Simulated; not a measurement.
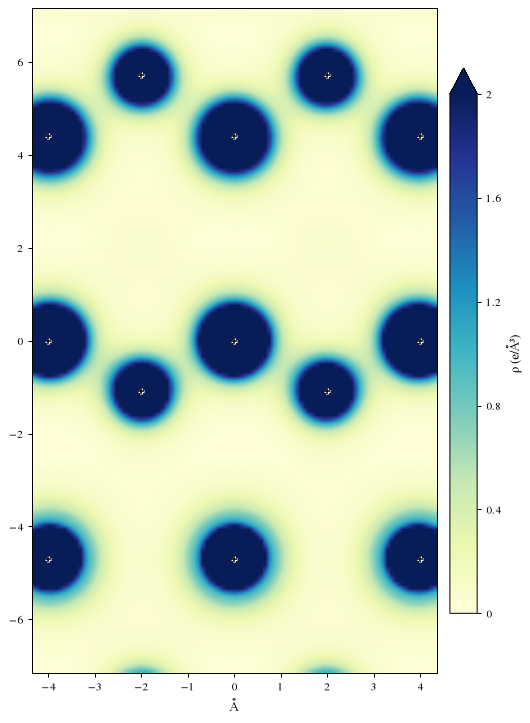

The valence charge density (pseudo) on a plane through atoms (crosses mark nuclei in the plane).

Level of theory: DFT PBEsol, scalar-relativistic, plane waves, PAW.

Candidates:
A. Au$_{2}$S, a = 5.29 Å, b = 5.29 Å, c = 5.29 Å, α = 90.00°, β = 90.00°, γ = 90.00°. Space group Pn-3m; changed on purpose from its base cell (volume × 1.03); computed pressure about −2 GPa in this cell.
B. LaSi$_{2}$Ir$_{2}$, a = 4.10 Å, b = 4.10 Å, c = 10.26 Å, α = 90.00°, β = 90.00°, γ = 90.00°. Space group I4/mmm; computed without spin polarisation.
C. BiPbIO$_{2}$, a = 4.01 Å, b = 4.01 Å, c = 13.62 Å, α = 90.00°, β = 90.00°, γ = 90.00°. Space group I4mm; a cell that goes back to a database of computed crystals (as listed there, or changed since), not necessarily the ambient phase.

Which system is this?

Answer. Candidate C: BiPbIO$_{2}$ on the (010) plane of the conventional cell, which holds Bi, Pb, I and O. Bi–O (2.28 Å): ρ at the midpoint is about 0.53 e/Å³. Pb–O (2.40 Å): ρ is about 0.39 e/Å³ halfway.

Timing: 3 timed runs behind this (inputs of 5 to 6 atoms) took 12 s to 5 min of wall time each, on 2 to 4 threads of Intel Xeon Platinum 8488C (Sapphire Rapids) or Intel Xeon at 2.5 GHz (Skylake/Cascade Lake). The hosts were shared, so the times are rough. The program was a development build.
